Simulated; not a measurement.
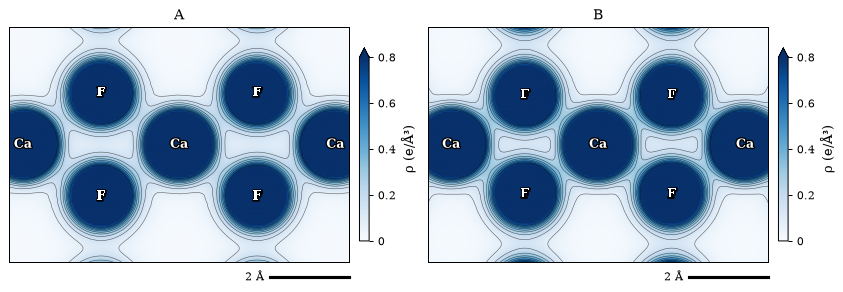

CaF₂. The valence pseudo-density of two cells that differ in size and shape, on the (011̄) plane of each (indices in the axes of the calculation cell), at one length scale and on one colour scale: A has 13.5 Å³ an atom and B 11.5.

Space group I4/mmm.

Method: DFT PBE, scalar-relativistic, plane waves, PAW.

The density is the valence pseudo-density of a PAW calculation; it isn't the true density close to the nuclei.

The larger cell:

```
CELL_PARAMETERS angstrom
0.00000 2.62200 2.94975
2.62200 0.00000 2.94975
2.62200 2.62200 0.00000
ATOMIC_POSITIONS crystal
Ca 0.00000 0.00000 0.00000
F 0.25000 0.25000 0.25000
F 0.75000 0.75000 0.75000
```

The smaller cell: a = 3.711 Å, b = 3.711 Å, c = 3.554 Å, α = 61.40°, β = 61.40°, γ = 57.21°.

Q: What does the compression do to the bonding and the properties?

A: From the larger cell to the smaller, the shortest Ca–F contact goes from 2.37 to 2.24 Å, and the density at its midpoint from 0.22 to 0.3 e/Å³; the pressure goes from 2.6 to 23 GPa; the Kohn–Sham gap goes from 6.7 eV to 7.9 eV.

Of two timed runs behind this (PBE single point; inputs of 3 atoms), the shorter needed 1.2 s of wall time and the longer 1.3 s, on one thread of Intel Xeon 6975P-C (Granite Rapids). The hosts were shared, and the program was a development build.
